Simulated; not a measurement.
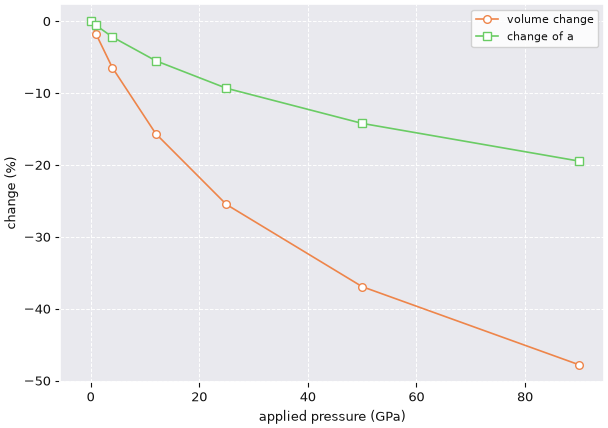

The figure shows the volume change and change of a against applied pressure for Sc, space group Fm-3m (No. 225).

Structure:
```
Sc
1.0
     3.21730    0.05530    0.01360
     1.55840    2.81530    0.01880
     1.58380    0.94700    2.63880
Sc
1
Direct
  0.00000 0.00000 0.00000
```

Computed with an electronic-structure code: volume, enthalpy and cell of a crystal along a series of hydrostatic pressures at zero temperature, keeping its symmetry; changes are against the given cell; the k mesh follows the cell and the gap; plane waves with PAW datasets, Γ-centred k mesh. Level: PBEsol, no spin polarisation.

| setting | value |
| --- | --- |
| wave cutoff | 420 eV |
| occupations | Gaussian |
| k mesh at zero pressure | 16×16×16 |
| smearing width at zero pressure | 0.1 eV |

The point at applied pressure −1 GPa is left out of the plot. What does the calculation give there?

```tsv
applied pressure (GPa)	volume change (%)	change of a (%)
-1	2.01	0.67
```

Limits of the calculation: far from the equilibrium volume; structure snapped to symmetry.

Time and hardware: 8 timed runs behind this needed 20 s to 2 min of wall time each (median 62 s), on 1 to 2 threads (processor not recorded). Of these: PBEsol cell relaxation, 2 min on 2 threads. The program was a development build.
